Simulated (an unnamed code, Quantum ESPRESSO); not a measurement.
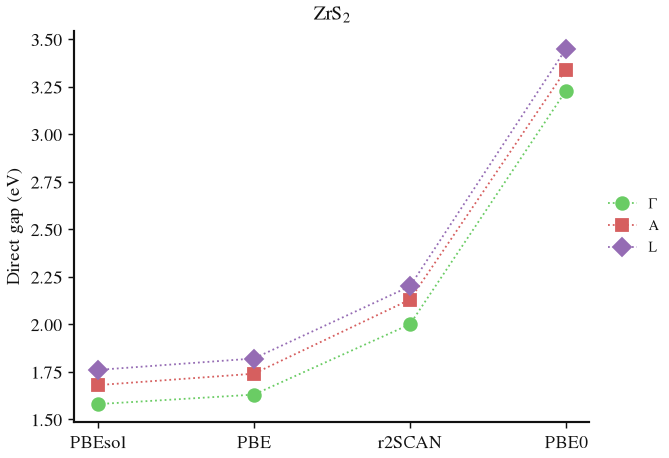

Direct gap at each named k point, by several methods on one cell of CdI2-type ZrS2, space group P-3m1 (No. 164), 3 atoms in the cell; a = 3.691 Å, c = 6.041 Å (hexagonal axes). All runs are without spin-orbit coupling and carry no moments. The smallest gap is indirect or lies off these points.

```
method           program  Γ (eV)  A (eV)  L (eV)
PBEsol      unnamed LAPW    1.58    1.68    1.76
   PBE  Quantum ESPRESSO    1.63    1.74    1.82
r2SCAN  Quantum ESPRESSO    2.00    2.13    2.20
  PBE0           unnamed    3.23    3.34    3.45
```

What does HSE06 give? It was run as: HSE06, unnamed-code PAW, 6×6×4 k mesh, 420 eV cutoff, Fermi-Dirac smearing of 0.05 eV (unnamed code).

Answer. HSE06 screens off the long-range part of PBE0's exact exchange, so it lies between PBE and PBE0, here 0.69 eV under PBE0 at Γ. HSE06 gives 2.54 eV at Γ, 2.66 eV at A and 2.75 eV at L, which is +0.91 eV from PBE at Γ.

How do the methods rank at Γ?

Answer. From low to high: PBEsol 1.58, PBE 1.63, r2SCAN 2.00, HSE06 2.54, PBE0 3.23 eV. Too close to rank are PBEsol against PBE (different programs, potentials and cutoffs).

Settings. PBEsol: all-electron LAPW, 6×6×4 k mesh, Fermi-Dirac smearing of 0.05 eV (unnamed code). PBE: SG15 PBE 1.2, 6×6×4 k mesh, 898 eV cutoff, Fermi-Dirac smearing of 0.05 eV (Quantum ESPRESSO 7.5). r2SCAN: SG15 PBE 1.2, 6×6×4 k mesh, 898 eV cutoff, Fermi-Dirac smearing of 0.05 eV (Quantum ESPRESSO 7.5). PBE0: unnamed-code PAW, 6×6×4 k mesh, 420 eV cutoff, Fermi-Dirac smearing of 0.05 eV (unnamed code).

These are five of the 16 methods that were run on this cell. The runs come from different programs, which adds differences of its own. The cell is a database's computed one. LDA, GGA and most meta-GGA functionals understate gaps. HSE06 and PBE0: the k mesh is thin for exact exchange. HSE06 and PBE0: the PAW data sets were made with another functional. r2SCAN: the potentials were made for another functional. Over all k points computed the smallest gap is 0.95 eV in PBEsol, 1.07 eV in PBE (mesh alone), 1.37 eV in r2SCAN, 1.84 eV in HSE06 and 2.53 eV in PBE0.

Wall times with 3 atoms in the input: PBEsol band structure in the unnamed code, 7 s on 2 threads; PBE0 band structure in the unnamed code, 77 s on one NVIDIA H100 GPU, with 2 threads; HSE06 band structure in the unnamed code, 1.8 min on one NVIDIA H100 GPU, with 2 threads. They ran on 2 threads, plus one NVIDIA H100 GPU for 2 of the runs. The times give a sense of scale, and aren't a controlled comparison. The hosts were shared, so the times are rough. The unnamed code was a development build.
